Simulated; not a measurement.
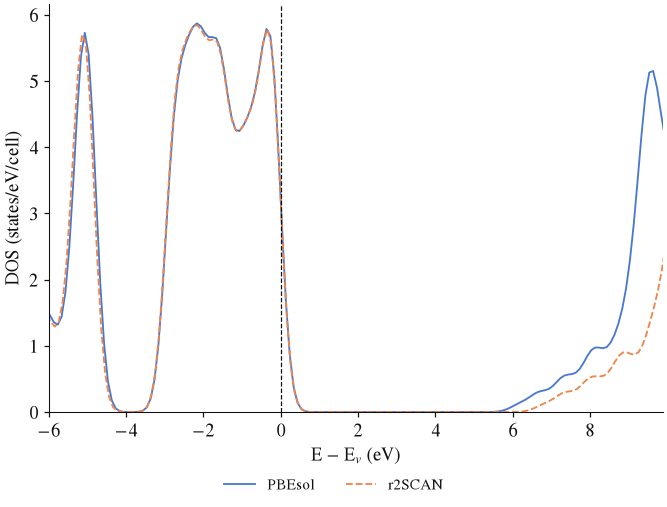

Total densities of states of SiO$_{2}$, space group I-42d, 6 atoms in the primitive cell (a = 4.955 Å, c = 7.311 Å (tetragonal axes)), by two methods on the same cell. The DOS curves are built from the levels of the k mesh with Gaussians 0.55 eV wide, which also blur the band edges; ripples of that width can come from the mesh. Each is counted from its own valence-band top.

### How do the methods compare?

PBEsol gives a gap of 5.89 eV and r2SCAN gives a gap of 6.55 eV.

Settings. PBEsol: built-in PAW, no spin polarisation, no spin-orbit coupling, 8×8×8 k mesh, 420 eV cutoff, Fermi-Dirac smearing of 0.05 eV. r2SCAN: built-in PAW, no spin polarisation, no spin-orbit coupling, 8×8×8 k mesh, 500 eV cutoff, Fermi-Dirac smearing of 0.05 eV.

Gaps are the smallest over all k points computed. The PAW data sets were made with another functional. LDA, GGA and most meta-GGA functionals understate gaps. The usual form of SiO2 is α-quartz.

Wall-clock times with 6 atoms in the input: PBEsol band structure, 22 s; r2SCAN band structure, 37 s. They ran on one thread of Intel Xeon at 2.3 GHz. The times give a sense of scale, and aren't a controlled comparison. The hosts were shared, and the program was a development build.
